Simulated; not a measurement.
TlF

```
CELL_PARAMETERS angstrom
3.84909 0.00000 0.00000
0.00000 3.84909 0.00000
0.00000 0.00000 6.64953
ATOMIC_POSITIONS crystal
Tl 0.50000 0.00000 0.23287
Tl 0.00000 0.50000 0.76713
F 0.50000 0.00000 0.86028
F 0.00000 0.50000 0.13972
```

Space group P4/nmm; started from the TlF prototype.

Computed with DFT HSE06, scalar-relativistic, plane waves, PAW.

What will maps of the valence pseudo-density and electron localisation function show?

Answer. Tl–F (2.48 Å): the density is about 0.29 e/Å³ at the midpoint; the ELF is about 0.10 at the midpoint (no localised pair shows between them).

Does the calculation give a band gap?

Answer. It is gapped, with a Kohn–Sham gap of 4.2 eV on the k-point mesh (the band edges may lie off the mesh, which would make the gap smaller).

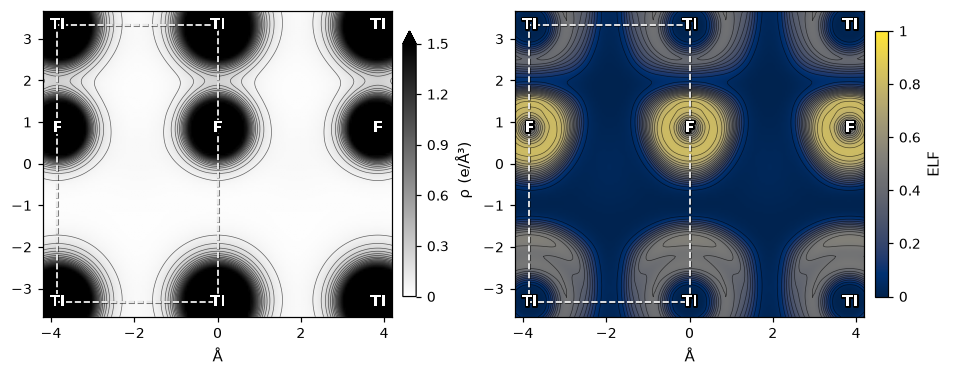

Computed valence pseudo-density and electron localisation function on the (100) plane of the conventional cell, in this order. 

Cost: the HSE06 single point behind this (4 atoms in its input) took 14 s of wall time on 4 threads of Arm Neoverse V2, with a peak memory of 1.6 GiB. The host was shared with other jobs. The program was a development build.
